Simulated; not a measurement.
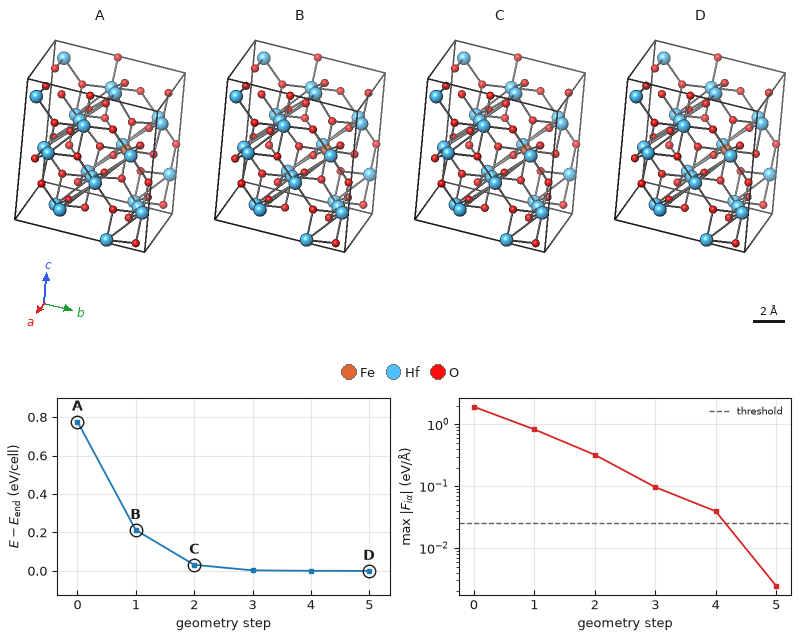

Frames of a relaxation of a defect cell of composition Hf15FeO32 (cell charge −1), marked on the history of the run. A ball-and-stick model of the cell of the calculation (origin shifted), seen slightly off an axis.

Case: Fe on a Hf site (a), charge -1, atoms relaxed at the host's cell.

All numbers below come from DFT PBEsol, scalar-relativistic, plane waves, PAW. Settings: plane-wave cutoff 420 eV; k-point mesh 2 × 2 × 2; occupations gaussian; smearing width 0.01 eV; mesh shifted by (0.5, 0.5, 0.5); collinear spin; atoms relaxed in a fixed cell; force threshold 0.025 eV/Å; at most 45 steps.

Question: What happens along the run?

Answer: After 5 geometry steps the energy has fallen by 0.777 eV per cell of the calculation. Largest force component: 1.9 eV/Å at the start, 0.0024 eV/Å at the end. The largest moves, 0.16 Å, are those of O atoms. By element the largest moves are O 0.16 Å, Hf 0.03 Å. Fe stays in place. The cell stays as it was. Some distances before and after: Fe–O 1.916 → 2.068 Å, Hf–O 2.157 → 2.059 Å, Hf–O 2.130 → 2.067 Å, Fe–O 2.099 → 2.049 Å. Among the angles between lasting bonds that change: Hf–O–Hf 122.4° → 129.6°, Fe–O–Hf 135.7° → 130.6°, O–Fe–O 97.0° → 99.8°. Cost: 18 min on 4 threads of AMD EPYC (Zen 3), with other jobs on the host, peak memory 3.8 GiB. From step 0 to 1: O atoms move most (0.06 Å), energy −0.564 eV per cell of the calculation. From step 1 to 2: O atoms move most (0.07 Å), energy −0.181 eV per cell of the calculation. From step 2 to 5: O atoms move most (0.05 Å), energy −32.0 meV per cell of the calculation.

```
step  E − E(0), meV/atom  largest force component, eV/Å
   0                0.00                         1.9254
   1              -11.75                         0.8281
   2              -15.51                         0.3219
   3              -16.11                         0.0963
   4              -16.16                         0.0392
   5              -16.18                         0.0024
```

Limits of the set-up: the cell is charged, on a uniform background, and energies carry no finite-size correction.
